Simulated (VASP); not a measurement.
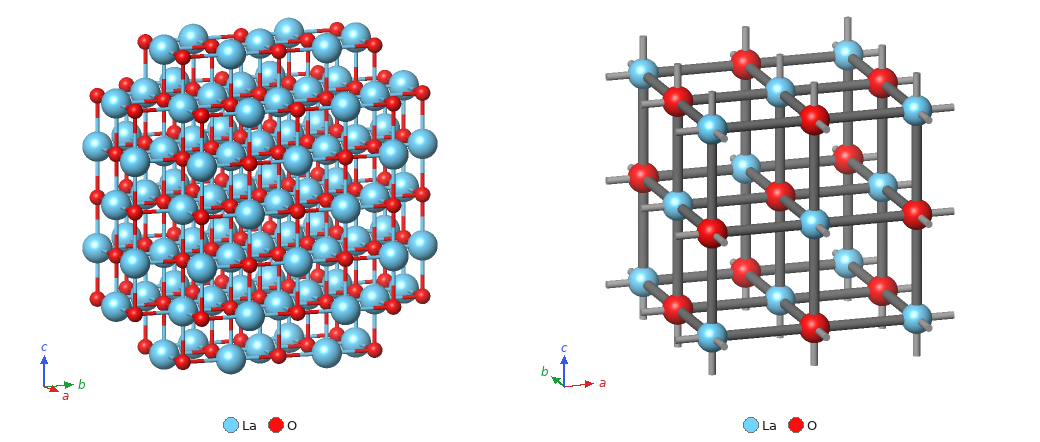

Left: the structure. Right: its underlying net. Nodes are coloured by element. Short stubs are edges that leave the cut-out.

System LaO (space group Fm-3m, No. 225); source of the atomic positions: a cell listed in the Materials Project, as set up for an electronic-structure calculation.

Bonds are taken as La–O below 2.9 Å. Simplification: prune 0- and 1-connected atoms, fold 2-connected ones into links.

The result is a uninodal 6-connected, three-periodic net: La and O are 6-connected nodes. It is the pcu net, known from NaCl, ReO3 and the B-X framework of perovskite. It is a single net, without interpenetration.

```json
{"node": "La and O", "links": "6", "point symbol": "4^12.6^3", "coordination sequence": "6 18 38 66 102 146 198 258 326 402"}
```

Cost: the PBE single point behind this (2 atoms in its input) needed 53 s of wall time on one MPI rank of Intel Xeon Platinum 8375C (Ice Lake). Command: `mpirun -np 1 vasp_std > vasp.out`. The host was shared with other jobs.
